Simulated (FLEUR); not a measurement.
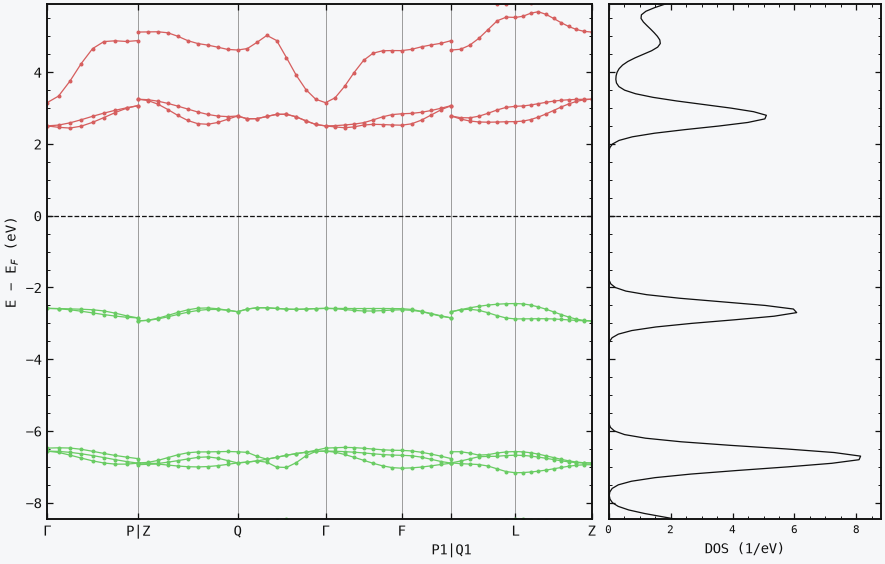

Band structure and density of states. Energies are counted from the Fermi level. The DOS curve is built from the levels of the k mesh with Gaussians 0.55 eV wide, which also blur the band edges; ripples of that width can come from the mesh.

System: CSO, space group R3m, 3 atoms in the primitive cell.

```cif
data_structure
_symmetry_space_group_name_H-M 'R3m:H'
_symmetry_Int_Tables_number 160
_cell_length_a 6.5880
_cell_length_b 6.5880
_cell_length_c 6.0706
_cell_angle_alpha 90.000
_cell_angle_beta 90.000
_cell_angle_gamma 120.000
_cell_volume 228.17
loop_
_atom_site_label
_atom_site_type_symbol
_atom_site_symmetry_multiplicity
_atom_site_Wyckoff_symbol
_atom_site_fract_x
_atom_site_fract_y
_atom_site_fract_z
_atom_site_occupancy
S1 S 3 a 0.00000 0.00000 0.54100 1
O1 O 3 a 0.00000 0.00000 0.99149 1
C1 C 3 a 0.00000 0.00000 0.79770 1
```

Computed with FLEUR: PBEsol, all-electron, no spin polarisation, no spin-orbit coupling, 7×7×7 k mesh, Fermi-Dirac smearing of 0.05 eV.

> Is there a gap? Give its size, its kind and where the band edges lie.

The material is gapped. The gap along this path is 4.89 eV and indirect, from the valence-band top at L to the conduction-band bottom between Γ and P; the smallest direct gap is 5.04 eV, between Γ and F. At Γ the lowest conduction band lies only 0.06 eV higher.

> How much do the top valence band and the lowest conduction band disperse along the path?

The top valence band spans 0.5 eV and the lowest conduction band 0.8 eV.

> How many bands meet at the valence-band top?

The top valence level at L is a single band, not degenerate (spin aside).

LDA, GGA and most meta-GGA functionals understate gaps. The cell comes from a database of computed structures, and whether it is the stable form of this composition wasn't checked. In reduced coordinates of the cell that was run, P is (0.428, −0.572, 0.428), Z is (0.5, −0.5, 0.5), Q is (0.355, 0.355, 0.355), F is (0.5, −0.5, 0), P1 is (0.572, −0.428, −0.428), Q1 is (0.645, −0.355, −0.355) and L is (0.5, 0, 0).

Time and hardware: the PBEsol band structure behind this (3 atoms in its input) needed 19 min (wall time) on 4 MPI ranks of AMD EPYC 7R43 (Zen 3). Launch command: `inpgen -f crystal.txt -profile fastHighL; mpirun -n 4 fleur_MPI -pe_per_kpt 1; mpirun -n 4 fleur_MPI -pe_per_kpt 1 (bands)`. The host was shared with other jobs, which can slow a run.
